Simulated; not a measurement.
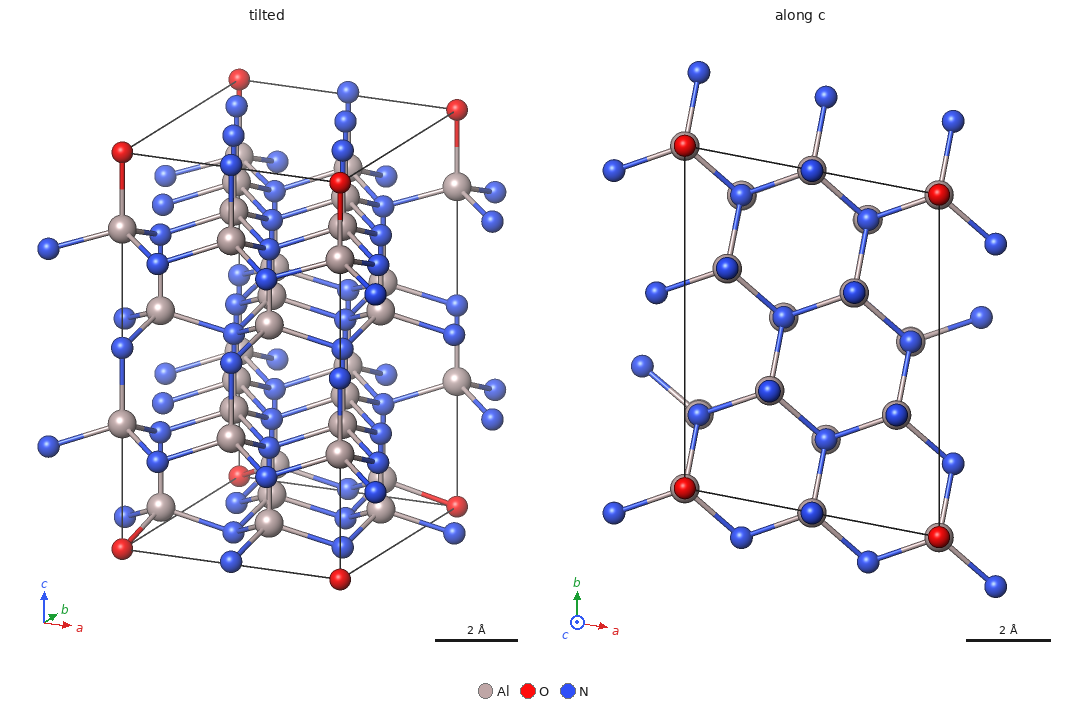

Drawn in the ball-and-stick manner and seen slightly off an axis and along the c axis. The lines enclose the cell (the run's own, in a reduced setting); boundary atoms appear with their images. Some atoms of the next cells are drawn as well.

Bonding distances used: Al–N up to 2.38 Å, Al–O up to 2.43 Å (cut-off distances).

The composition is Al24N23O.

> Describe the coordination of N.

Four Al in a tetrahedral arrangement at about 1.9 Å.

> What kind of network do the bonds form?

The bonds build a three-dimensional framework.

Provenance: a structure as deposited in the Crystallography Open Database, repeated into a supercell with a point defect put in. The atoms were relaxed in a fixed cell with DFT, PBE, plane-wave PAW, scalar-relativistic, frozen cores.

At this level of theory the cell isn't at rest (compressed, at 6 GPa), so its distances can differ from those at equilibrium, the more so the softer the solid.

The run behind this (48 atoms in its input) took 2 min of wall time on 4 threads of AMD EPYC 9R45 (Zen 5), with a peak memory of 3.4 GiB. The host was shared, and the program was a development build.
